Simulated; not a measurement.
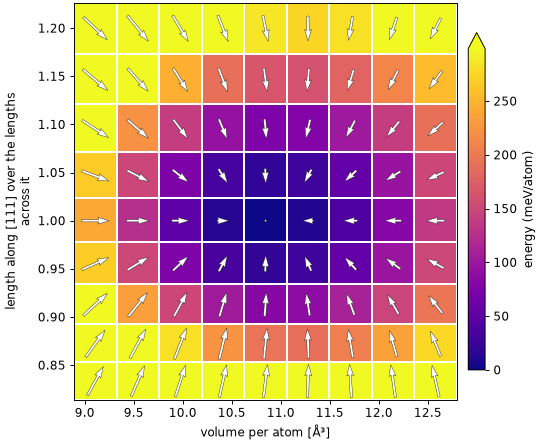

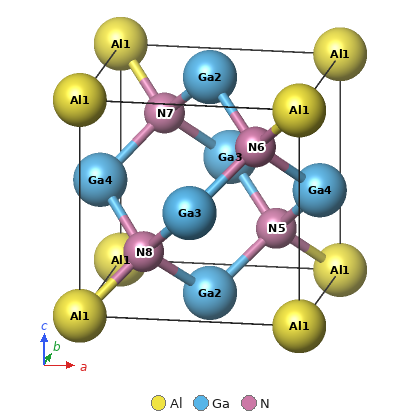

Energy landscape of AlGa3N4 (P-43m, No. 215; 8 atoms in the cell). The energy is mapped over volume and the cell's shape. First axis: volume per atom. Second axis: length along [111] over the lengths across it, relative to the cubic cell. Nothing is relaxed (fractional coordinates fixed). Grid: 9 × 9 points. Points are written as (first, second). All energies are given in meV/atom relative to the lowest grid point. The calculation used DFT LDA, scalar-relativistic, plane waves, PAW. Settings: cutoff 520 eV, k-mesh 6×6×6, gaussian smearing 0.05 eV, no spin polarisation.

The picture shows one coloured cell a grid point, arrows along the force (downhill), their lengths compressed, one colour for all values above the top of the scale. The second picture is the structure at the lowest point

What does the map say about the system?

The lowest grid point is at (10.84 Å³, 1.000). It is the only kind of minimum in the scanned range. The highest grid point, (9.11 Å³, 0.834), lies 740 meV/atom above the lowest. Round the minimum the two coordinates are nearly uncoupled. The gap on the k-mesh is 2.6 eV at the lowest point and runs from 0.5 to 3.5 eV over the map.

The values on the grid:

```tsv
second ↓, first →	9.11	9.54	9.98	10.41	10.84	11.28	11.71	12.14	12.58
1.200	637	490	387	321	285	274	282	306	343
1.146	469	335	245	191	165	162	179	211	255
1.095	345	221	140	93	75	80	103	141	191
1.046	266	149	74	33	19	28	55	97	150
1.000	240	124	51	12	0	10	39	82	136
0.956	268	151	75	34	20	29	56	98	151
0.913	358	233	151	103	84	88	110	147	197
0.872	513	375	282	224	195	190	204	234	276
0.834	740	584	473	400	357	339	342	361	394
```

Time for the 81 points that were run: 9.1 min on 2 threads of Arm Neoverse V2, with other jobs on the host.

PAW datasets: the set soft_1.
